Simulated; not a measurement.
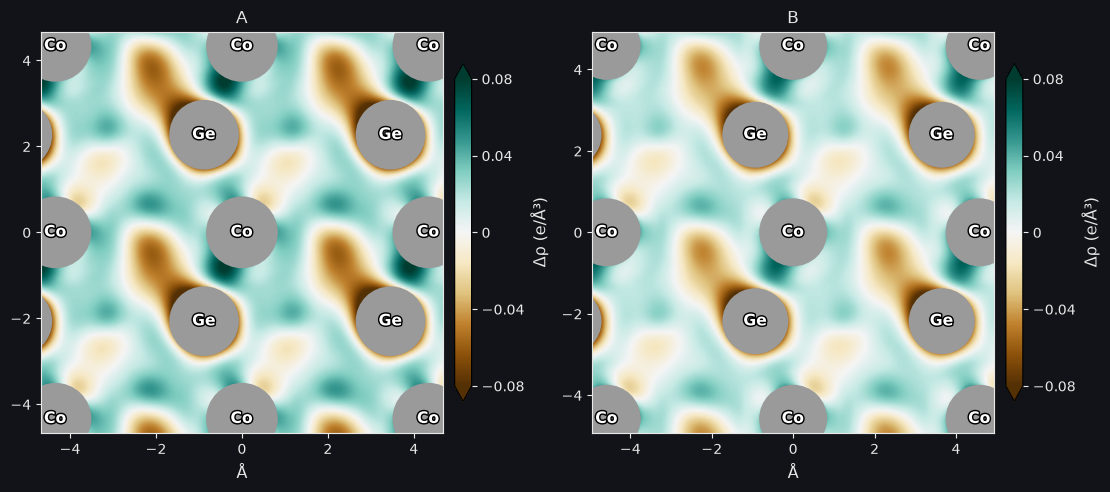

CoGe: deformation density on the (100) plane of the conventional cell at two volumes, with the same fractional coordinates and one colour scale. Grey discs cover the cores.

Space group P2_13; computed without spin polarisation. The cell comes from a database of computed structures, not from a measurement.

These are results of an electronic-structure code, DFT PBE, scalar-relativistic, plane waves, PAW, not measurements.

Which panel is the larger cell, by how much, and what changes?

Answer. B is the larger cell: A has 85 % of the volume of B.
- From B to A, Co–Ge goes from 2.36 to 2.23 Å, and Δρ at its midpoint from +0.05 to +0.06 e/Å³.
- The pressure is 7 GPa in B and 56 GPa in A.
- The rearranged charge is 0.16 e an atom in B and 0.16 e in A.
- The scaled cell isn't relaxed: forces reach 0.9 eV/Å.

Of two timed runs behind this (inputs of 8 atoms), the shorter needed 1.8 min of wall time and the longer 2.1 min, on 2 threads of Arm Neoverse N1. The hosts were shared, and the program was a development build.
